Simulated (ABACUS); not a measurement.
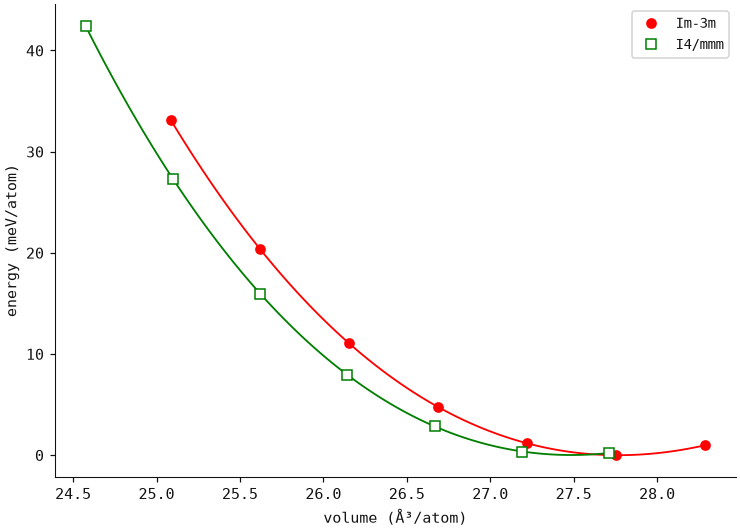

The figure shows the energy against volume, with one curve for each structure, for In. Each energy curve has its own zero, so the curves don't rank the structures.

Computed with ABACUS 3.10.1: DFT in plane waves or numerical atomic orbitals with pseudopotentials, no spin polarisation; energies at scaled volumes of the given cell, shape and fractions fixed, counted from the fit's minimum, third-order Birch-Murnaghan fit. Level: PBE.

```
       setting                                value
   occupations                          Fermi–Dirac
smearing width                              0.05 eV
    potentials  PseudoDojo NC SR 0.4.1 PBE standard
   wave cutoff                               966 eV
density cutoff                              3864 eV
```

Settings that differ: Im-3m: k mesh 10×10×10; I4/mmm: k mesh 11×11×11.

Tabulate the plotted points.

Im-3m:
| volume (Å³/atom) | energy (meV/atom) |
| --- | --- |
| 25.08 | 33.13 |
| 25.62 | 20.39 |
| 26.15 | 11.08 |
| 26.69 | 4.78 |
| 27.22 | 1.18 |
| 27.75 | −0.01 |
| 28.29 | 0.98 |

I4/mmm:
| volume (Å³/atom) | energy (meV/atom) |
| --- | --- |
| 24.57 | 42.43 |
| 25.10 | 27.33 |
| 25.62 | 15.97 |
| 26.14 | 7.93 |
| 26.67 | 2.84 |
| 27.19 | 0.35 |
| 27.71 | 0.20 |

Run times: 16 timed runs behind this (PBE equation of state) needed 3.1 to 68 s of wall time each (median 9.3 s), on 4 MPI ranks of Intel Xeon 6975P-C (Granite Rapids) or Intel Xeon at 2.6 GHz (Ice Lake). Launch command: `OMP_NUM_THREADS=1 mpirun -np 4 abacus > log`. The hosts were shared, so the times are rough.
